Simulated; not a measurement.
Geometry relaxation, with input and output: Fe₂O₃ (part 2 of 3)

The same run, continued: Fe₂O₃ (R-3c, 10 atoms in the cell); DFT PBE, scalar-relativistic, plane waves, PAW, spin-polarised; cutoff 420 eV, 6×6×6 k-mesh, Gaussian smearing of 0.05 eV, collinear spins. The structure derives from an entry of the Crystallography Open Database.

Geometry of the input (Å; fractional positions):
```
2.5190  1.4543  4.5907
-2.5190  1.4543  4.5907
0.0000  -2.9087  4.5907
Fe 0.3553  0.3553  0.3553
Fe 0.1447  0.1447  0.1447
Fe 0.6447  0.6447  0.6447
Fe 0.8553  0.8553  0.8553
O  0.5559  0.9441  0.2500
O  0.2500  0.5559  0.9441
O  0.9441  0.2500  0.5559
O  0.4441  0.0559  0.7500
O  0.7500  0.4441  0.0559
O  0.0559  0.7500  0.4441
```

### Output, continued
```
relax step   9: F+E_penalty+E_count = -21323.68101338 eV  Δ(F+E_penalty+E_count) = +6.734e-4 eV  max|allowed force component| = 8.813e-3 eV/Å  Δτ_max = 0.0002 Å  P = -0.012 GPa  Ω = 87.707 Å³  energy of the carried Pulay correction = +6.578e-2 eV  (8 SCF iters, dr2 threshold 1.00e-6 eV, accepted)
SCF 10 converged in 5 iterations: F = -21323.681020 eV  dr2 = 3.67e-9
relax step  10: F+E_penalty+E_count = -21323.68102006 eV  Δ(F+E_penalty+E_count) = -6.679e-6 eV  max|allowed force component| = 5.354e-3 eV/Å  Δτ_max = 0.0001 Å  P = -0.011 GPa  Ω = 87.708 Å³  energy of the carried Pulay correction = +6.577e-2 eV  (5 SCF iters, dr2 threshold 1.40e-8 eV, accepted)
SCF 11 converged in 11 iterations: F = -21323.645192 eV  dr2 = 2.56e-12
relax step  11: F+E_penalty+E_count = -21323.64519233 eV  Δ(F+E_penalty+E_count) = +3.583e-2 eV  max|allowed force component| = 6.509e-3 eV/Å  Δτ_max = 0.0000 Å  P = -0.637 GPa  Ω = 87.708 Å³  stress off target by 6.44e-1 GPa  SCF on the basis re-selected at this cell (its energy is not comparable with the rows above)  (11 SCF iters)
SCF 12 converged in 8 iterations: F = -21323.646886 eV  dr2 = 1.52e-7
relax step  12: F+E_penalty+E_count = -21323.64688595 eV  Δ(F+E_penalty+E_count) = -1.694e-3 eV  max|allowed force component| = 5.820e-4 eV/Å  Δτ_max = 0.0005 Å  P = +0.008 GPa  Ω = 87.491 Å³  energy of the carried Pulay correction = +1.264e-3 eV  (8 SCF iters, dr2 threshold 1.00e-6 eV, accepted)
iter 1 solved again at ethr=4.67e-8 eV; its pass at ethr=3.10e-3 eV (dr2=4.67e-5 eV) is discarded
SCF iter   1: F=—  HF=-21323.645773 eV  |F-HF|=—  |Δ(HF+E_count)|=         —  Δρ=1.13e-5 (↑1.13e-5 ↓1.11e-5)  dr2=6.10e-8  dr2_m=2.28e-10  M=4.000 μB ∫|m|=4.083 μB  β_m=0.65  ethr=4.67e-8  ⟨swp⟩=3.9  Hψ=30396  notcnv=0
preconditioner: auto → Kerker (q_TF=auto, 2.413 Å⁻¹)  [metal: Δε(μ)=0.009 eV  Ē_g=14.136 eV  σ=0.050 eV  W_gap=0.10  n_scr=14 (ndim 8)  ℏωp=32.7 eV  f_vac=0.030  D(μ)=11.51/eV (n_scr^D=174)]
spin=Collinear: Kerker preconditioning applied to the charge; magnetization (m = ρ↑ − ρ↓) channel mixes plain (no charge-response kernel on spin).
SCF iter   2: F=—  HF=-21323.645774 eV  |F-HF|=—  |Δ(HF+E_count)|=   1.12e-6  Δρ=4.64e-6 (↑4.51e-6 ↓4.64e-6)  dr2=2.67e-8  dr2_m=9.54e-11  M=4.000 μB ∫|m|=4.083 μB  β_m=0.58  ethr=6.10e-11  ⟨swp⟩=2.2  Hψ=7533  notcnv=0
SCF iter   3: F=—  HF=-21323.645774 eV  |F-HF|=—  |Δ(HF+E_count)|=   1.69e-8  Δρ=2.13e-6 (↑2.10e-6 ↓2.13e-6)  dr2=4.14e-9  dr2_m=5.28e-11  M=4.000 μB ∫|m|=4.083 μB  β_m=0.75  ethr=2.67e-11  ⟨swp⟩=2.0  Hψ=5303  notcnv=0
SCF iter   4: F=—  HF=-21323.645774 eV  |F-HF|=—  |Δ(HF+E_count)|=   4.31e-9  Δρ=4.50e-7 (↑4.02e-7 ↓4.50e-7)  dr2=5.26e-10  dr2_m=3.72e-12  M=4.000 μB ∫|m|=4.083 μB  β_m=0.68  ethr=4.14e-12  ⟨swp⟩=2.0  Hψ=6394  notcnv=0
SCF iter   5: F=—  HF=-21323.645774 eV  |F-HF|=—  |Δ(HF+E_count)|=  8.73e-11  Δρ=2.63e-7 (↑2.63e-7 ↓1.96e-7)  dr2=7.54e-11  dr2_m=2.47e-12  M=4.000 μB ∫|m|=4.083 μB  β_m=0.84  ethr=1.00e-12  ⟨swp⟩=3.0  Hψ=7964  notcnv=0
SCF iter   6: F=—  HF=-21323.645774 eV  |F-HF|=—  |Δ(HF+E_count)|=  4.73e-11  Δρ=6.98e-8 (↑6.98e-8 ↓5.53e-8)  dr2=1.11e-11  dr2_m=1.50e-13  M=4.000 μB ∫|m|=4.083 μB  β_m=0.92  ethr=1.00e-12  ⟨swp⟩=1.0  Hψ=4608  notcnv=0
SCF iter   7: F=-21323.645774 eV  HF=-21323.645774 eV  |F-HF|=0.00e0  |Δ(HF+E_count)|=  1.09e-11  Δρ=1.39e-8 (↑1.29e-8 ↓1.39e-8)  dr2=9.79e-13  dr2_m=4.65e-15  M=4.000 μB ∫|m|=4.083 μB  ethr=1.00e-12  ⟨swp⟩=2.5  Hψ=12809  notcnv=0
SCF 13 converged in 7 iterations: F = -21323.645774 eV  dr2 = 9.79e-13
relax step  13: F+E_penalty+E_count = -21323.64577422 eV  Δ(F+E_penalty+E_count) = +1.112e-3 eV  max|allowed force component| = 5.976e-4 eV/Å  Δτ_max = 0.0000 Å  P = -0.006 GPa  Ω = 87.491 Å³  stress off target by 8.35e-3 GPa  SCF on the basis re-selected at this cell (its energy is not comparable with the rows above)  (7 SCF iters)
```

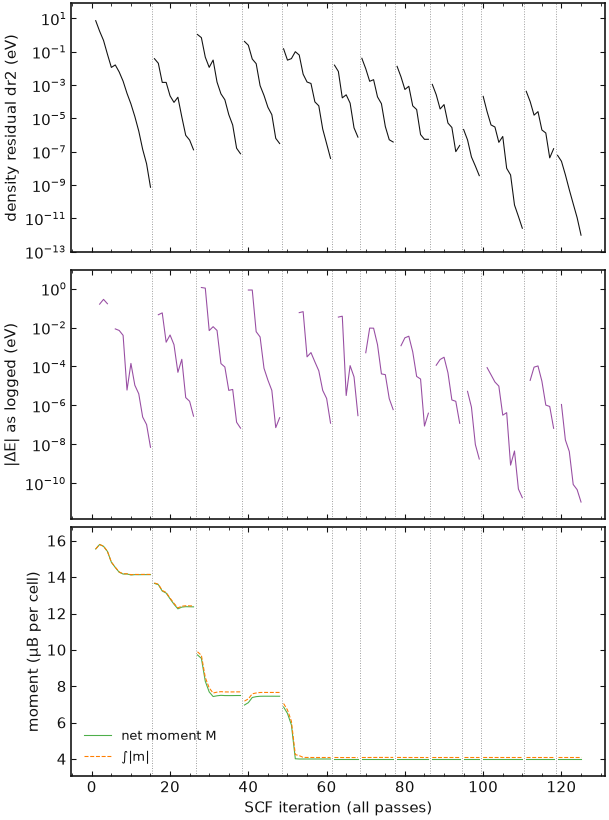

**Figure 1.** Convergence of the self-consistent field: density residual dr2, size of the energy change and magnetic moment against the SCF iteration. The dotted lines part the SCF passes of the relaxation: geometry steps, rejected trials and re-solves on a re-selected basis. The 13 passes take 5 to 15 iterations each, 125 in all. The net moment goes from 15.5 to 4.0 μB per cell.

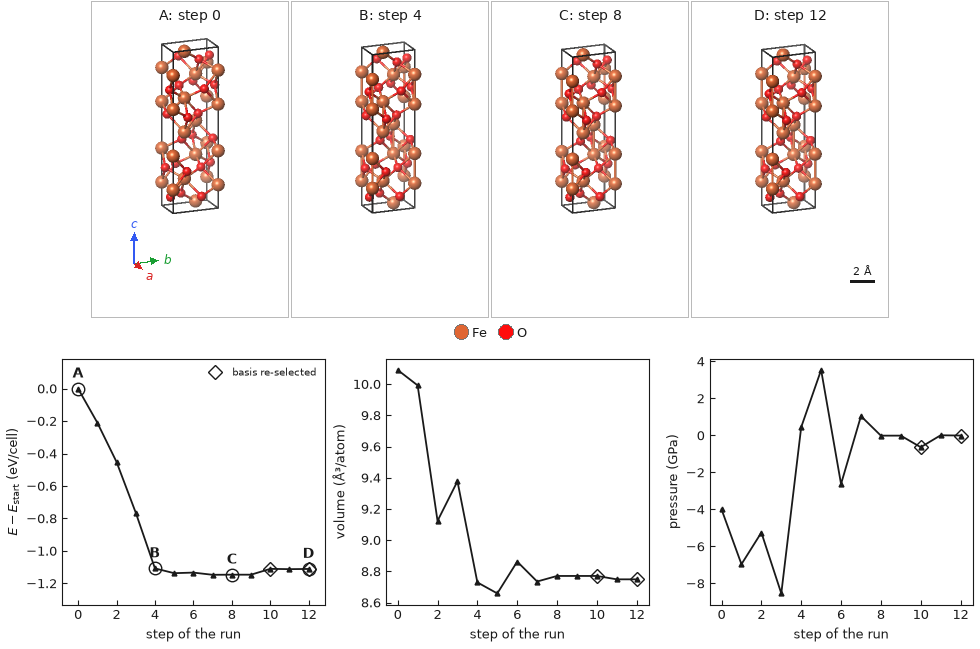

**Figure 2.** Frames of the relaxation (ball-and-stick view of the cell 3 times as large as that of the calculation, set on its symmetry axes, seen slightly off an axis) above the curves, on which the letters mark them (the first geometry is step 0 here and step 1 in the log).

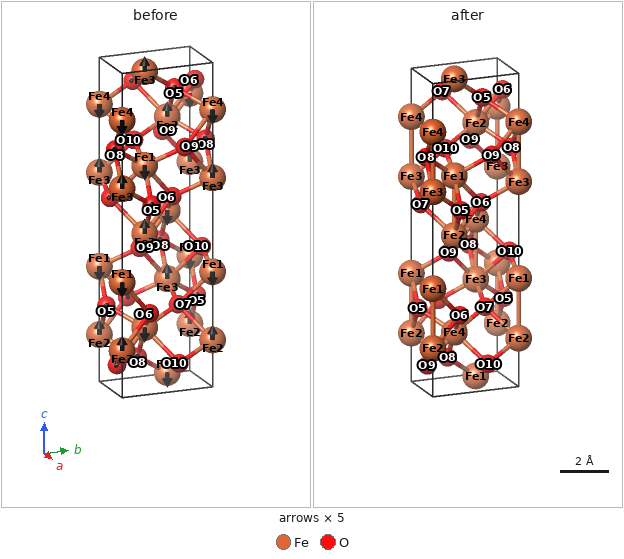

**Figure 3.** Before (left) and after (right) the relaxation, at one scale (ball-and-stick view of the cell 3 times as large as that of the calculation, set on its symmetry axes, seen slightly off an axis). The black arrows give the displacements (without the part carried along by the change of the cell), magnified 5 times. The largest moves relative to the cell, 0.13 Å, are those of Fe1, Fe2, Fe3 and Fe4. Largest moves by element: Fe 0.13 Å, O 0.03 Å. The volume changes by −13.3 %, with a = b 5.038 → 4.773 Å (−5.3 %), c 13.772 → 13.304 Å (−3.4 %). Distances before and after: Fe1–Fe2 2.900 → 2.540 Å, Fe1–O5 2.116 → 1.962 Å, Fe1–O10 1.946 → 1.895 Å. Among the angles that change: O5–Fe4–O10 162.2° → 169.4°, Fe3–O9–Fe4 86.5° → 80.7°, O5–Fe4–O6 102.5° → 97.2°. The space group stays R-3c (No. 167). The energy falls by 1.112 eV per cell of the calculation in 10 geometry steps. The largest force component goes from 0.88 to 0.0006 eV/Å. Pressure: −3.99 GPa at the start and −0.01 GPa at the end. The energy change given includes the shifts at the re-selections in mid-walk, which come without any move. A last SCF at the same geometry on a re-selected plane-wave basis shifts the energy by +1.1 meV per cell of the calculation. (Atoms are counted from 1 in the order of the input.)

```
basis re-selected at this cell: Δ(F+E_penalty+E_count) = +1.112e-3 eV, ΔP = -0.014 GPa vs the last step (what re-selecting the basis moved, of the pressure what is left beyond the Pulay correction that the steps carried, after the strain that the cell walked since its last selection, with what the two solves' SCF thresholds leave and, on support functions, any second-order correction that the steps lacked; it is no measure of the basis error at this ecutwfc). This SCF's stress stands 8.35e-3 GPa from its target on what of the cell is left free (relax.cell.stress_tol is 4.00e-2 GPa) and its largest allowed force component is 5.98e-4 eV/Å (relax.f_tol is 1.00e-2 eV/Å): within both
SCF converged after 7 iterations
Magnetization: 4.0000 μB (52.0000 up, 48.0000 down)
Absolute magnetization: 4.0863 μB (∫|ρ↑−ρ↓|, with the PAW one-centre terms)
Spin contamination: 0.0483 ħ² per cell (⟨S²⟩ above its minimum at these occupations)
Per-site moments (μB) at R_I (Å): [(0.8631543292297055, 0.7816622046493714), (0.8631543292297049, 0.7816622046493719), (0.8631543292297055, 0.7816622046493716), (0.863154329229705, 0.7816622046493724), (0.029207997976178127, 0.781662204649372), (0.02920799797617807, 0.7816622046493716), (0.02920799797617818, 0.7816622046493718), (0.02920799797617803, 0.7816622046493714), (0.029207997976178013, 0.7816622046493715), (0.029207997976178048, 0.7816622046493715)]
Free energy (F): -21323.645774 eV
Harris-Foulkes:  -21323.645774 eV  (|F-HF|=0.00e0)
Internal energy: -21323.631388 eV  (E = F + TS)
E sigma→0 (E₀):  -21323.638581 eV
Entropy (-TS):   -0.014386 eV (-1.439 meV/atom)
Fermi energy:    13.866277 eV
--- Per-component energies (eV) ---
  E_band       = -1068.217654
  E_kinetic    = 2443.465872
  E_local      = -11579.131576  (includes V_loc(G=0)·N_el)
  E_nonlocal   = 1161.505927
  E_hartree    = 4730.488179
  E_xc         = -910.313466
  E_vxc        = -1167.510626  (∫ρ·V_xc dr)
  E_paw        = -6402.059166  (= ΣΔE_a)
  E_vpaw       = -1387.541832  (= ΣTr[D̂ρ^β])
  E_aug_tail   = 0.018250  (compensation charges beyond the density's cutoff)
  E_ewald      = -10767.605407
  E_smearing   = -0.014386  (= −TS)
  E_closure    = 0.000000  (closes the sum)
  Σ components = -21323.645774   (vs F -21323.645774, Δ=0.00e0)
--- Forces (eV/Å), atoms counted from 1 ---
  atom   1  Fe     0.00000000     0.00000000    -0.00059757
  atom   2  Fe    -0.00000000     0.00000000     0.00059757
  atom   3  Fe    -0.00000000    -0.00000000     0.00059757
  atom   4  Fe     0.00000000     0.00000000    -0.00059757
  atom   5  O     -0.00016363    -0.00000000     0.00000000
  atom   6  O      0.00008181    -0.00014171     0.00000000
  atom   7  O      0.00008181     0.00014171    -0.00000000
  atom   8  O      0.00016363     0.00000000    -0.00000000
  atom   9  O     -0.00008181     0.00014171    -0.00000000
  atom  10  O     -0.00008181    -0.00014171     0.00000000
  max |Σ_I F_I| component: 5.80e-18 eV/Å
--- Stress (GPa, compression-positive) ---
       -0.008351      -0.000000      -0.000000
       -0.000000      -0.008351      -0.000000
       -0.000000      -0.000000      -0.001264
  P = ⅓ Tr σ = -0.0060 GPa (-0.060 kbar)
--- Band table (eV; the first three rows and the last of 64) ---
  k-point 0 ↑: bands = ["-74.3422", "-74.3298", "-74.3283", "-74.3174", "-40.6987", "-40.6750", "-40.5713", "-40.5638", "-40.3257", "-40.3257", "-40.3109", "-40.3109", "-40.2561", "-40.2561", "-40.2543", "-40.2543", "-7.3844", "-5.4705", "-5.4465", "-5.4465", "-5.2960", "-5.2960", "5.2588", "6.4106", "6.4458", "6.4458", "6.5822", "6.5822", "7.5307", "7.5307", "7.5802", "7.8034", "7.8034", "8.4018", "9.1898", "9.6970", "9.6970", "10.6451", "10.8043", "10.8043", "11.1883", "11.9782", "11.9782", "12.0416", "12.3429", "12.3429", "12.3972", "12.3972", "12.8216", "13.2547", "13.3177", "13.3177", "14.3223", "14.3223", "14.4841", "14.4841", "16.1316", "16.1316", "16.3037", "16.3037", "19.3328", "22.7726", "25.5348", "26.1282", "26.1282", "26.4557", "27.0479", "27.1555", "27.1555", "27.5153", "27.5153", "28.0308"]
  k-point 1 ↑: bands = ["-74.3413", "-74.3308", "-74.3274", "-74.3181", "-40.6968", "-40.6761", "-40.5713", "-40.5648", "-40.3258", "-40.3236", "-40.3133", "-40.3068", "-40.2612", "-40.2556", "-40.2545", "-40.2532", "-7.2519", "-5.5296", "-5.4628", "-5.4527", "-5.3749", "-5.3229", "5.4090", "6.1510", "6.4488", "6.4711", "6.5101", "6.8407", "7.4472", "7.5944", "7.6065", "7.7937", "7.9495", "8.8295", "9.0363", "9.6769", "9.6836", "10.1811", "10.4794", "10.5578", "11.3417", "11.7599", "12.1593", "12.2586", "12.3560", "12.3699", "12.4885", "12.4896", "12.9151", "13.1483", "13.2862", "13.3641", "14.3385", "14.3532", "14.5620", "14.6680", "15.9476", "15.9770", "16.1710", "16.2113", "19.8563", "23.3063", "25.0097", "25.2280", "25.5789", "26.1798", "26.8639", "27.1749", "27.7030", "27.9518", "28.0471", "28.3332"]
  k-point 2 ↑: bands = ["-74.3390", "-74.3330", "-74.3254", "-74.3201", "-40.6916", "-40.6796", "-40.5709", "-40.5672", "-40.3255", "-40.3191", "-40.3158", "-40.2993", "-40.2712", "-40.2604", "-40.2517", "-40.2511", "-6.8843", "-5.8605", "-5.4784", "-5.4688", "-5.4343", "-5.3810", "5.6528", "6.1164", "6.2450", "6.5836", "6.6620", "6.9930", "7.4703", "7.6600", "7.7043", "8.0033", "8.1887", "8.6579", "9.0775", "9.2308", "9.4914", "9.7348", "10.1572", "10.3419", "11.4392", "11.5705", "12.3856", "12.4224", "12.5334", "12.5659", "12.7245", "12.7319", "12.9382", "12.9638", "13.1465", "13.2437", "14.5752", "14.6265", "14.7332", "15.0504", "15.5052", "15.5402", "15.8718", "15.9344", "21.1240", "23.8786", "24.2473", "24.5821", "24.6210", "26.1408", "26.9508", "27.4037", "27.6407", "27.6883", "28.3830", "29.3712"]
  k-point 31 ↓: bands = ["-73.2661", "-73.2661", "-73.2492", "-73.2492", "-39.5239", "-39.5239", "-39.4106", "-39.4106", "-39.3357", "-39.3357", "-39.3357", "-39.3357", "-39.2661", "-39.2661", "-39.2661", "-39.2661", "-6.4639", "-6.4639", "-5.3106", "-5.3106", "-5.3106", "-5.3106", "6.7498", "6.7498", "6.8000", "6.8000", "6.8000", "6.8000", "7.7536", "7.7536", "7.8661", "7.8661", "7.8661", "7.8661", "9.5138", "9.5138", "10.0187", "10.0187", "10.0187", "10.0187", "13.0636", "13.0636", "13.0636", "13.0636", "13.7916", "13.7916", "13.8188", "13.8188", "13.8188", "13.8188", "13.9326", "13.9326", "15.4411", "15.4411", "15.4411", "15.4411", "16.0868", "16.0868", "16.0868", "16.0868", "21.9230", "21.9230", "26.5263", "26.5263", "26.6045", "26.6045", "26.6045", "26.6045", "27.7877", "27.7877", "29.1473", "29.1473"]
```

Time and hardware: the PBE cell relaxation behind this (10 atoms in its input) needed 62 s (wall time) on 4 threads of Intel Xeon 6975P-C (Granite Rapids), with a peak memory of 0.81 GiB. Launch command: `dft run input.yaml --threads 4 --pin off --max-ram 10240MiB --backend cpu --events-out ev --progress --plain --runs-dir out`. The host was shared, so the time is rough. The program was a development build.
